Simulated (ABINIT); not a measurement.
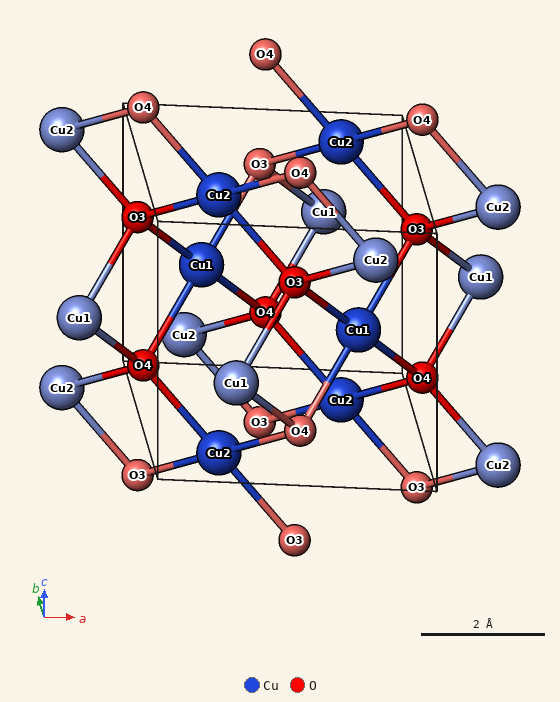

*The input geometry (ball-and-stick view of the cell 2 times as large as that of the calculation, set on its symmetry axes, seen at an oblique angle; neighbours outside the cell are drawn fainter; atoms are numbered from 1 in the order of the input). An atom can appear more than once, as a periodic image.*

CuO: geometry relaxation (part 1 of 4)

The run: geometry relaxation of CuO (4 atoms in the cell). Method and program: Kohn-Sham DFT of a periodic cell, PBEsol, JTH PAW PBE v2.0 (ABINIT 10.8.3).

The structure derives from an entry of the Crystallography Open Database. The run did not end well.

## Input
```
# Pseudopotentials
pp_dirpath "./"
pseudos "Cu.GGA_PBE-JTH.xml, O.GGA_PBE-JTH.xml"

# Structure
acell 3*1.0 Angstrom
rprim
     2.3418500000    -1.7113000000     0.0000000000
     2.3418500000     1.7113000000     0.0000000000
    -0.8500274268     0.0000000000     5.0578693947
ntypat 2
znucl 29 8
natom 4
typat 1 1 2 2
xcart
     0.7459112866    -0.8556500000     2.5289346974
     1.1709250000     0.8556500000     0.0000000000
     1.7043294299     0.2792841600     3.7934020460
     2.1293431433    -0.2792841600     1.2644673487 Angstrom
chkprim 0
chksymtnons 0
tolsym 1.0e-6

# Plane-wave basis
ecut 26.0
pawecutdg 48.0
pawxcdev 0
pawovlp -1

# k points
kptopt 1
ngkpt 5 5 2
nshiftk 1
shiftk 0.0 0.0 0.0

# Exchange and correlation
ixc -116133

# Bands and occupations
nband 30
occopt 3
tsmear 0.00183747

# SCF cycle
nstep 100
tolvrs 1.0e-9

# Output
iomode 3
prtwf 0
prtden 0
prteig 0
prtebands 0
enunit 2
prtvol 2

# Relaxation
ionmov 22
ntime 60
tolmxf 0.0005
optcell 2
dilatmx 1.08
ecutsm 0.5
```

Run on 1 thread of AMD EPYC (Zen 3), 192 GiB of memory available, shared host.

Command:
```bash
abinit run.abi > log 2>&1
```

## What the program printed
```
.Version 10.8.3 of ABINIT
 Symmetries : space group C2/c (# 15); Bravais mC (1-face-center monocl.)
================================================================================
 Values of the parameters that define the memory need of the present run
     intxc =       0    ionmov =      22      iscf =      17    lmnmax =      18
     lnmax =       6     mgfft =      50  mpssoang =       3    mqgrid =    3220
     natom =       4  nloc_mem =       2    nspden =       1   nspinor =       1
    nsppol =       1      nsym =       4    n1xccc =       1    ntypat =       2
    occopt =       3   xclevel =       2
       mpw =        2194          nfft =       45000          nkpt =          18
 PAW method is used; the additional fine FFT grid is defined by:
   mgfftf=        72    nfftf =    115200
================================================================================
================================================================================

--------------------------------------------------------------------------------
------------- Echo of variables that govern the present computation ------------
--------------------------------------------------------------------------------
 -outvars: echo values of preprocessed input variables --------
            acell      1.8897261259E+00  1.8897261259E+00  1.8897261259E+00 Bohr
              amu      6.35460000E+01  1.59994000E+01
          chkprim           0
      chksymtnons           0
          dilatmx      1.08000000E+00
             ecut      2.60000000E+01 Hartree
           ecutsm      5.00000000E-01 Hartree
           enunit           2
           ionmov          22
              ixc     -116133
         kptrlatt        5    0    0      0    5    0      0    0    2
          kptrlen      1.93840547E+01
            natom           4
            nband          30
            ngfft          30      30      50
          ngfftdg          40      40      72
             nkpt          18
            nstep         100
             nsym           4
            ntime          60
           ntypat           2
           occopt           3
          optcell           2
        pawecutdg      4.80000000E+01 Hartree
          pawovlp     -1.0000000000E+00
         pawxcdev           0
           prtden           0
        prtebands           0
           prteig           0
           prtvol           2
            prtwf           0
            rprim      2.3418500000E+00 -1.7113000000E+00  0.0000000000E+00
                       2.3418500000E+00  1.7113000000E+00  0.0000000000E+00
                      -8.5002742680E-01  0.0000000000E+00  5.0578693947E+00
          spgroup          15
           tolmxf      5.00000000E-04
           tolsym      1.00000000E-06
           tolvrs      1.00000000E-09
           tsmear      1.83747000E-03 Hartree
            typat      1  1  2  2
           useylm           1
           xangst      7.4591128660E-01 -8.5565000000E-01  2.5289346974E+00
                       1.1709250000E+00  8.5565000000E-01  2.4999877100E-11
                       1.7043294299E+00  2.7928416000E-01  3.7934020460E+00
                       2.1293431433E+00 -2.7928416000E-01  1.2644673487E+00
            xcart      1.4095680459E+00 -1.6169441596E+00  4.7789939683E+00
                       2.2127275640E+00  1.6169441596E+00  4.7242920901E-11
                       3.2207158508E+00  5.2777057370E-01  7.1684909525E+00
                       4.0238753689E+00 -5.2777057370E-01  2.3894969842E+00
             xred      5.0000000000E-01  8.9702051365E-13  5.0000000000E-01
                       8.9704767515E-13  5.0000000000E-01  4.9427684168E-12
                       4.1840000000E-01  5.8160000000E-01  7.5000000000E-01
                       5.8160000000E-01  4.1840000000E-01  2.5000000000E-01
            znucl       29.00000    8.00000

================================================================================

 chkinp: Checking input parameters for consistency.

================================================================================
== DATASET  1 ==================================================================

--- !DatasetInfo
iteration_state: {dtset: 1, }
dimensions: {natom: 4, nkpt: 18, mband: 30, nsppol: 1, nspinor: 1, nspden: 1, mpw: 2194, }
cutoff_energies: {ecut:  26.0, pawecutdg:  48.0, }
electrons: {nelect:   5.00000000E+01, charge:   0.00000000E+00, occopt:   3.00000000E+00, tsmear:   1.83747000E-03, }
meta: {optdriver: 0, ionmov: 22, optcell: 2, iscf: 17, paral_kgb: 0, }
...

 Real(R)+Recip(G) space primitive vectors, cartesian coordinates (Bohr,Bohr^-1):
 R(1)=  4.4254551 -3.2338883  0.0000000  G(1)=  0.1129827 -0.1546126  0.0189879
 R(2)=  4.4254551  3.2338883  0.0000000  G(2)=  0.1129827  0.1546126  0.0189879
 R(3)= -1.6063190  0.0000000  9.5579879  G(3)=  0.0000000  0.0000000  0.1046245
 Unit cell volume ucvol=  2.7357691E+02 bohr^3
 Angles (23,13,12)=  9.76901193E+01  9.76901193E+01  7.23147146E+01 degrees

 Coarse grid specifications (used for wave-functions):

 getcut: wavevector=  0.0000  0.0000  0.0000  ngfft=  30  30  50
         ecut(hartree)=     30.326   => boxcut(ratio)=   2.08113

 Fine grid specifications (used for densities):

 getcut: wavevector=  0.0000  0.0000  0.0000  ngfft=  40  40  72
         ecut(hartree)=     55.987   => boxcut(ratio)=   2.16670

--- Pseudopotential description ------------------------------------------------
- pspini: atom type   1  psp file is ./Cu.GGA_PBE-JTH.xml
 Pseudopotential format is: paw10
 basis_size (lnmax)=  6 (lmn_size= 18), orbitals=   0   0   1   1   2   2
 Spheres core radius: rc_sph= 2.00090475
 Shapefunction is SIN type: shapef(r)=[sin(pi*r/rshp)/(pi*r/rshp)]**2
 Radius for shape functions =  1.80603571
 Compensation charge density is not taken into account in XC energy/potential

- pspini: atom type   2  psp file is ./O.GGA_PBE-JTH.xml
 Pseudopotential format is: paw10
 basis_size (lnmax)=  4 (lmn_size=  8), orbitals=   0   0   1   1
 Spheres core radius: rc_sph= 1.41465230
 Shapefunction is SIN type: shapef(r)=[sin(pi*r/rshp)/(pi*r/rshp)]**2
 Radius for shape functions =  1.20231231
 Compensation charge density is not taken into account in XC energy/potential

   4.18034755E+03                                ecore*ucvol(ha*bohr**3)
--------------------------------------------------------------------------------

================================================================================

=== [ionmov=22] Limited-memory Broyden-Fletcher-Goldfarb-Shanno method
================================================================================

--- Iteration: ( 1/60) Internal Cycle: (1/1)
--------------------------------------------------------------------------------

---SELF-CONSISTENT-FIELD CONVERGENCE--------------------------------------------

--- !BeginCycle
iteration_state: {dtset: 1, itime: 1, icycle: 1, }
solver: {iscf: 17, nstep: 100, nline: 4, wfoptalg: 10, }
tolerances: {tolvrs: 1.00E-09, }
...

     iter   Etot(hartree)      deltaE(h)  residm     nres2
 ETOT  1  -423.86975540864    -4.239E+02 1.452E+01 8.233E+01
 ETOT  2  -428.06630504881    -4.197E+00 7.257E-02 1.390E+02
 ETOT  3  -427.82173450219     2.446E-01 1.210E-01 5.573E+00
 ETOT  4  -427.82640980785    -4.675E-03 5.136E-02 3.833E+00
 ETOT  5  -427.82388030725     2.530E-03 3.370E-03 1.060E+00
 ETOT  6  -427.82499688108    -1.117E-03 2.719E-03 2.521E+00
 ETOT  7  -427.82346304468     1.534E-03 1.571E-03 8.341E-01
 ETOT  8  -427.82308943962     3.736E-04 6.623E-04 3.724E-01
 ETOT  9  -427.82289583613     1.936E-04 4.739E-04 1.442E-01
 ETOT 10  -427.82276343712     1.324E-04 1.661E-04 1.654E-03
 ETOT 11  -427.82277155457    -8.117E-06 1.234E-04 7.559E-03
 ETOT 12  -427.82276393143     7.623E-06 4.211E-05 5.339E-04
 ETOT 13  -427.82276431912    -3.877E-07 4.118E-05 2.046E-05
 ETOT 14  -427.82276429993     1.919E-08 1.057E-05 3.409E-06
 ETOT 15  -427.82276429456     5.365E-09 1.563E-05 5.838E-07
 ETOT 16  -427.82276429417     3.869E-10 3.990E-06 1.311E-07
 ETOT 17  -427.82276429409     8.703E-11 6.058E-06 2.711E-08
 ETOT 18  -427.82276429405     3.399E-11 1.543E-06 4.945E-09
 ETOT 19  -427.82276429405     4.547E-12 2.349E-06 2.117E-10

 At SCF step   19       nres2   =  2.12E-10 < tolvrs=  1.00E-09 =>converged.

 Cartesian components of stress tensor (hartree/bohr^3)
  sigma(1 1)=  8.42284679E-05  sigma(3 2)=  0.00000000E+00
  sigma(2 2)= -2.42397798E-05  sigma(3 1)=  1.15484660E-05
  sigma(3 3)=  1.41097019E-04  sigma(2 1)=  0.00000000E+00

--- !ResultsGS
iteration_state: {dtset: 1, itime: 1, icycle: 1, }
comment   : Summary of ground state results
lattice_vectors:
- [  4.4254551,  -3.2338883,   0.0000000, ]
- [  4.4254551,   3.2338883,   0.0000000, ]
- [ -1.6063190,   0.0000000,   9.5579879, ]
lattice_lengths: [   5.48112,    5.48112,    9.69203, ]
lattice_angles: [ 97.690,  97.690,  72.315, ] # degrees, (23, 13, 12)
lattice_volume:   2.7357691E+02
convergence: {deltae:  4.547E-12, res2:  2.117E-10, residm:  2.349E-06, diffor: null, }
etotal    :  -4.27822764E+02
entropy   :   0.00000000E+00
fermie    :   2.01956572E-01
cartesian_stress_tensor: # hartree/bohr^3
- [  8.42284679E-05,   0.00000000E+00,   1.15484660E-05, ]
- [  0.00000000E+00,  -2.42397798E-05,   0.00000000E+00, ]
- [  1.15484660E-05,   0.00000000E+00,   1.41097019E-04, ]
pressure_GPa:  -1.9720E+00
xred      :
- [  5.0000E-01,   8.9702E-13,   5.0000E-01, Cu]
- [  8.9705E-13,   5.0000E-01,   4.9428E-12, Cu]
- [  4.1840E-01,   5.8160E-01,   7.5000E-01,  O]
- [  5.8160E-01,   4.1840E-01,   2.5000E-01,  O]
cartesian_forces: # hartree/bohr
- [ -0.00000000E+00,  -0.00000000E+00,  -1.35525272E-20, ]
- [ -0.00000000E+00,  -0.00000000E+00,  -1.35525272E-20, ]
- [  2.01538312E-19,  -7.83683340E-03,   5.68507246E-20, ]
- [ -2.01538312E-19,   7.83683340E-03,  -2.97456703E-20, ]
force_length_stats: {min:   1.35525272E-20, max:   7.83683340E-03, mean:   3.91841670E-03, }
...

 Integrated electronic density in atomic spheres:
 ------------------------------------------------
 Atom  Sphere_radius  Integrated_density
    1        2.00090         17.31506981
    2        2.00090         17.31506981
    3        1.41465          4.48087040
    4        1.41465          4.48087040

---OUTPUT-----------------------------------------------------------------------

 Cartesian coordinates (xcart) [bohr]
  1.40956804589751E+00 -1.61694415963299E+00  4.77899396834423E+00
  2.21272756397857E+00  1.61694415963299E+00  4.72429209009841E-11
  3.22071585083555E+00  5.27770573704209E-01  7.16849095249272E+00
  4.02387536891661E+00 -5.27770573704209E-01  2.38949698419574E+00
 Reduced coordinates (xred)
  5.00000000000897E-01  8.97020513646156E-13  5.00000000004943E-01
  8.97047675151764E-13  5.00000000000897E-01  4.94276841678243E-12
  4.18400000000897E-01  5.81600000000897E-01  7.50000000004943E-01
  5.81600000000897E-01  4.18400000000897E-01  2.50000000004943E-01
 Cartesian forces (fcart) [Ha/bohr]; max,rms= 7.83683E-03 3.19937E-03 (free atoms)
 -0.00000000000000E+00 -0.00000000000000E+00 -1.35525271560688E-20
 -0.00000000000000E+00 -0.00000000000000E+00 -1.35525271560688E-20
  2.01538311909050E-19 -7.83683339887842E-03  5.68507246131819E-20
 -2.01538311909050E-19  7.83683339887842E-03 -2.97456703010442E-20
 Gradient of E wrt nuclear positions in reduced coordinates (gred)
  0.00000000000000E+00  0.00000000000000E+00  1.29534891068068E-19
  0.00000000000000E+00  0.00000000000000E+00  1.29534891068068E-19
 -2.53434439886665E-02  2.53434439886665E-02 -2.19643713103931E-19
  2.53434439886665E-02 -2.53434439886665E-02 -3.94260690322049E-20
 Scale of Primitive Cell (acell) [bohr]
  1.88972612590778E+00  1.88972612590778E+00  1.88972612590778E+00
 Real space primitive translations (rprimd) [bohr]
  4.42545512795714E+00 -3.23388831926599E+00  0.00000000000000E+00
  4.42545512795714E+00  3.23388831926599E+00  0.00000000000000E+00
 -1.60631903616212E+00  0.00000000000000E+00  9.55798793659397E+00
 Unitary Cell Volume (ucvol) [Bohr^3]=  2.73576905586771E+02
 Angles (23,13,12)= [degrees]
  9.76901192962622E+01  9.76901192962622E+01  7.23147146272915E+01
 Lengths [Bohr]
  5.48112093928305E+00  5.48112093928305E+00  9.69202735458442E+00
 Stress tensor in cartesian coordinates (strten) [Ha/bohr^3]
  8.42284678937710E-05  0.00000000000000E+00  1.15484660482216E-05
  0.00000000000000E+00 -2.42397798027663E-05  0.00000000000000E+00
  1.15484660482216E-05  0.00000000000000E+00  1.41097019000058E-04
 Total energy (etotal) [Ha]= -4.27822764294049E+02

--- Iteration: ( 2/60) Internal Cycle: (1/1)
--------------------------------------------------------------------------------

---SELF-CONSISTENT-FIELD CONVERGENCE--------------------------------------------

--- !BeginCycle
iteration_state: {dtset: 1, itime: 2, icycle: 1, }
solver: {iscf: 17, nstep: 100, nline: 4, wfoptalg: 10, }
tolerances: {tolvrs: 1.00E-09, }
...

     iter   Etot(hartree)      deltaE(h)  residm     nres2
 ETOT  1  -427.82734759858    -4.278E+02 2.798E+00 2.762E+00
 ETOT  2  -427.83560214301    -8.255E-03 2.422E-02 8.179E+00
 ETOT  3  -427.82252700322     1.308E-02 6.573E-03 1.053E-01
 ETOT  4  -427.82313986517    -6.129E-04 3.732E-04 1.580E-01
 ETOT  5  -427.82309913403     4.073E-05 4.448E-05 6.819E-02
 ETOT  6  -427.82303999202     5.914E-05 1.195E-05 9.205E-03
 ETOT  7  -427.82303931647     6.755E-07 1.031E-06 2.521E-04
 ETOT  8  -427.82303934694    -3.047E-08 9.401E-07 6.748E-05
 ETOT  9  -427.82303928378     6.316E-08 1.172E-07 1.552E-06
 ETOT 10  -427.82303928874    -4.959E-09 1.544E-07 6.305E-07
 ETOT 11  -427.82303928780     9.397E-10 2.173E-08 2.242E-08
 ETOT 12  -427.82303928784    -4.633E-11 3.279E-08 1.250E-08
 ETOT 13  -427.82303928782     2.456E-11 4.203E-09 7.979E-10

 At SCF step   13       nres2   =  7.98E-10 < tolvrs=  1.00E-09 =>converged.

 Cartesian components of stress tensor (hartree/bohr^3)
  sigma(1 1)=  4.21627145E-05  sigma(3 2)=  0.00000000E+00
  sigma(2 2)= -5.84055363E-05  sigma(3 1)=  1.16740400E-05
  sigma(3 3)=  7.95342392E-05  sigma(2 1)=  0.00000000E+00

--- !ResultsGS
iteration_state: {dtset: 1, itime: 2, icycle: 1, }
comment   : Summary of ground state results
lattice_vectors:
- [  4.4142726,  -3.2362400,  -0.0030664, ]
- [  4.4142726,   3.2362400,  -0.0030664, ]
- [ -1.6088829,   0.0000000,   9.5186429, ]
lattice_lengths: [   5.47349,    5.47349,    9.65366, ]
lattice_angles: [ 97.756,  97.756,  72.493, ] # degrees, (23, 13, 12)
lattice_volume:   2.7192799E+02
convergence: {deltae:  2.456E-11, res2:  7.979E-10, residm:  4.203E-09, diffor: null, }
etotal    :  -4.27823039E+02
entropy   :   0.00000000E+00
fermie    :   2.05349089E-01
cartesian_stress_tensor: # hartree/bohr^3
- [  4.21627145E-05,   0.00000000E+00,   1.16740400E-05, ]
- [  0.00000000E+00,  -5.84055363E-05,   0.00000000E+00, ]
- [  1.16740400E-05,   0.00000000E+00,   7.95342392E-05, ]
pressure_GPa:  -6.2070E-01
xred      :
- [  5.0000E-01,   8.9702E-13,   5.0000E-01, Cu]
- [  8.9705E-13,   5.0000E-01,   4.9428E-12, Cu]
- [  4.1934E-01,   5.8066E-01,   7.5000E-01,  O]
- [  5.8066E-01,   4.1934E-01,   2.5000E-01,  O]
cartesian_forces: # hartree/bohr
- [ -9.82566847E-20,  -0.00000000E+00,  -3.01603044E-20, ]
- [ -9.82566847E-20,  -0.00000000E+00,  -3.01603044E-20, ]
- [  4.21554574E-19,  -7.03327898E-03,   3.96747785E-20, ]
- [ -2.25041205E-19,   7.03327898E-03,   2.06458304E-20, ]
force_length_stats: {min:   1.02781419E-19, max:   7.03327898E-03, mean:   3.51663949E-03, }
...

 Integrated electronic density in atomic spheres:
 ------------------------------------------------
 Atom  Sphere_radius  Integrated_density
    1        2.00090         17.32251767
    2        2.00090         17.32251767
    3        1.41465          4.48822212
    4        1.41465          4.48822212
```
